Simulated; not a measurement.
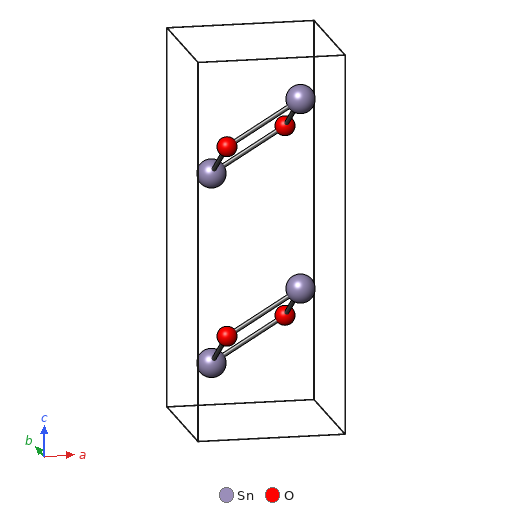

System: SnO, space group P4/nmm (No. 129). The picture shows the cell.

The given structure:
```
CELL_PARAMETERS angstrom
2.69239 -2.69239 0.00000
2.69239 2.69239 0.00000
0.00000 0.00000 9.88135
ATOMIC_POSITIONS crystal
Sn 0.75009 0.24991 0.86610
Sn 0.24991 0.75009 0.13390
Sn 0.74991 0.25009 0.36610
Sn 0.25009 0.74991 0.63390
O 0.24990 0.25010 0.25000
O 0.75010 0.74990 0.75000
O 0.25010 0.24990 0.75000
O 0.74990 0.75010 0.25000
```

Calculation: one atom of a crystal moved along a line, all else fixed, by plane-wave density functional theory with PAW datasets, free energies less that of the undisturbed cell; scalar-relativistic. Level: r2SCAN, no spin polarisation.

- wave cutoff: 500 eV
- k mesh: 10×10×4
- occupations: Gaussian
- smearing width: 0.03 eV
- k shift: (0, 0, 0) (mesh steps)
- start: relaxed
- moved atom: 5
- direction: (0, 0, 1) (Cartesian unit vector)

Predict the energy change and force along the direction (sum over moved atoms) against displacement. The displacement takes the values −0.45, −0.27, 0.00, 0.18, 0.36 Å.

The energy rises on both sides of the starting structure, which is therefore the lowest of these points. The energy change is 0.8706 eV/cell at displacement −0.45 Å and 0.5725 eV/cell at 0.36 Å; the lowest computed point is at displacement 0.00 Å (0.0000 eV/cell). The force along the direction (sum over moved atoms) falls from 3.57 eV/Å at displacement −0.45 Å to −3.04 eV/Å at 0.36 Å, and changes sign near 0.00 Å.

```json
{"displacement (Å)": "-0.45", "energy change (eV/cell)": "0.8706", "force along the direction (sum over moved atoms) (eV/Å)": "3.57"}
{"displacement (Å)": "-0.27", "energy change (eV/cell)": "0.3282", "force along the direction (sum over moved atoms) (eV/Å)": "2.38"}
{"displacement (Å)": "0.00", "energy change (eV/cell)": "0.0000", "force along the direction (sum over moved atoms) (eV/Å)": "0.00"}
{"displacement (Å)": "0.18", "energy change (eV/cell)": "0.1477", "force along the direction (sum over moved atoms) (eV/Å)": "-1.63"}
{"displacement (Å)": "0.36", "energy change (eV/cell)": "0.5725", "force along the direction (sum over moved atoms) (eV/Å)": "-3.04"}
```

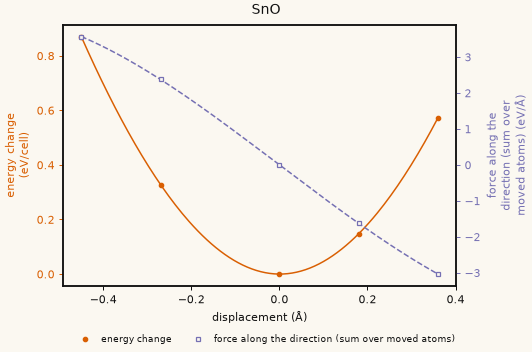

Limits of the calculation: gap closes along the scan on a mesh chosen for the insulator; narrow smearing for a metal.

Time and hardware: 5 of the runs behind this (r2SCAN single point; inputs of 8 atoms) needed 51 s to 2.1 min of wall time each (median 1.8 min), on 2 threads of virtual AMD Turin (Zen 5). Launch command: `dft run input.yaml --threads 2 --pin off --max-ram 5120MiB --backend cpu --events-out ev --progress --plain --runs-dir out`. The hosts were shared with other jobs. The program was a development build.
